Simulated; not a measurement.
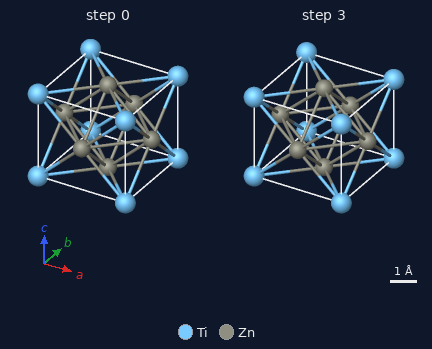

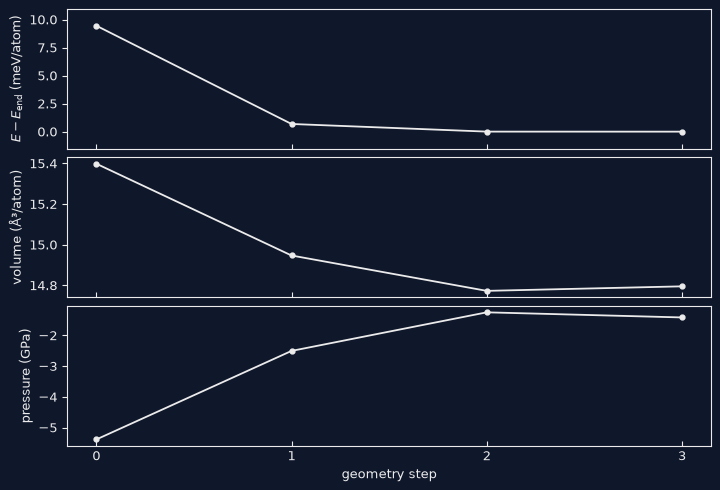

First and last geometry of a relaxation of a crystal of TiZn₃ (set up in P4/mmm), with the history of the run. Style: ball-and-stick. Shown: the cell of the calculation, from a free direction.

Case: biaxial strain in the a-b plane of +4.0 %; c and atoms relaxed.

These are results of DFT r2SCAN, scalar-relativistic, plane waves, PAW, not measurements. (plane-wave cutoff 500 eV; k-point mesh 14 × 14 × 14; occupations gaussian; smearing width 0.1 eV; no spin polarisation; cell relaxed at fixed a, b, gamma; force threshold 0.008 eV/Å; at most 40 steps)

**Did the run converge, and what did it change?**

The run was cut off at its time limit before it had confirmed the relaxation, so the last structure need not be the relaxed one. The energy falls by 9.5 meV per atom in 3 geometry steps. All forces vanish by symmetry, so only the cell relaxes. Pressure: −5.39 GPa at the start and −1.42 GPa at the end. No atom moves by more than 0.005 Å relative to the cell. The volume changes by −3.9 %, with a = b unchanged at 4.034 Å, c 3.786 → 3.637 Å (−3.9 %). Near-neighbour distances that change, for instance: Zn–Zn 2.766 → 2.716 Å, Ti–Zn 2.766 → 2.716 Å. The space group stays P4/mmm (No. 123). Cost: 9.6 min on 1 thread of Arm Neoverse N1 (shared host), peak memory 0.87 GiB.
